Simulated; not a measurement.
System: a slab cut from TiCo₃ (slab content Ti₄Co₁₂), space group Pm-3m (No. 221).

Structure:
```
CELL_PARAMETERS angstrom
3.60470 0.00000 0.00000
0.00000 3.60470 0.00000
0.00000 0.00000 3.60470
ATOMIC_POSITIONS crystal
Ti 0.00000 0.00000 0.00000
Co 0.00000 0.50000 0.50000
Co 0.50000 0.00000 0.50000
Co 0.50000 0.50000 0.00000
```

Calculation: spacing and rumpling of the atomic planes of a slab cut from the relaxed bulk cell along the Miller plane (conventional indices), bottom to top, after all atoms relax, plane waves with PAW datasets, Γ-centred k mesh. Level: PBE, collinear spin.

| setting | value |
| --- | --- |
| space group in which the indices count | 221 |
| Miller index h | 1 |
| Miller index k | 0 |
| Miller index l | 0 |
| top plane | TiCo |
| bottom plane | Co |
| planes | 8 |
| surface cell | (1, 1) |
| slab thickness as cut | 12.62 Å |
| vacuum | 15 Å |
| surface area | 12.99 Å² |
| surface a | 3.605 Å |
| surface b | 3.605 Å |
| surface angle | 90 ° |
| slab atoms | 16 |
| wave cutoff | 420 eV |
| k mesh | 10×10×1 |
| occupations | Gaussian |
| smearing width | 0.1 eV |
| boundary | dipole corrected |

Describe the result: the spacing change of each pair of planes. The cases: 1–2; 2–3; 3–4; 4–5; 5–6; 6–7; 7–8.

The least value, −0.122 Å, is that of 7–8, and the largest, 0.009 Å, that of 6–7.

```json
{"pair of planes": "1–2", "spacing change (Å)": "-0.028", "spacing to next (Å)": "1.774", "content of the two planes": "Co2 and TiCo"}
{"pair of planes": "2–3", "spacing change (Å)": "-0.001", "spacing to next (Å)": "1.801", "content of the two planes": "TiCo and Co2"}
{"pair of planes": "3–4", "spacing change (Å)": "0.002", "spacing to next (Å)": "1.804", "content of the two planes": "Co2 and TiCo"}
{"pair of planes": "4–5", "spacing change (Å)": "-0.007", "spacing to next (Å)": "1.795", "content of the two planes": "TiCo and Co2"}
{"pair of planes": "5–6", "spacing change (Å)": "0.004", "spacing to next (Å)": "1.806", "content of the two planes": "Co2 and TiCo"}
{"pair of planes": "6–7", "spacing change (Å)": "0.009", "spacing to next (Å)": "1.811", "content of the two planes": "TiCo and Co2"}
{"pair of planes": "7–8", "spacing change (Å)": "-0.122", "spacing to next (Å)": "1.680", "content of the two planes": "Co2 and TiCo"}
```

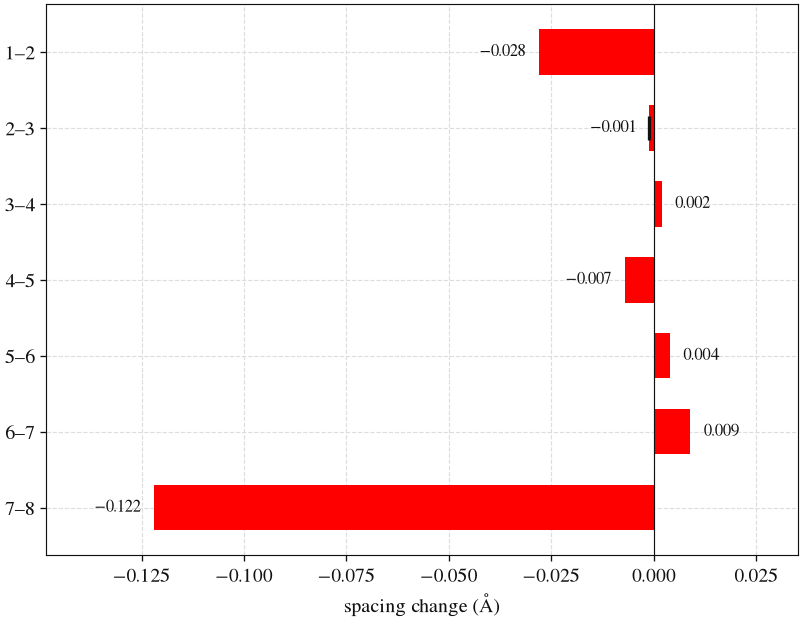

Limits of the calculation: xc potential rough in thin density.

Wall time of the runs: PBE cell relaxation (4 atoms), 2.1 min on one thread; PBE single point (2 runs, 4 to 16 atoms), 11 s to 4.6 min each on 4 threads; PBE relaxation (16 atoms), 15 min on 4 threads. They ran on AMD EPYC 7R43 (Zen 3). Launch command of the longest: `dft run input.yaml --threads 4 --pin off --max-ram 10240MiB --backend cpu --events-out ev --progress --plain --runs-dir out`. Each time covers all that its run computed. The hosts were shared, and the program was a development build.
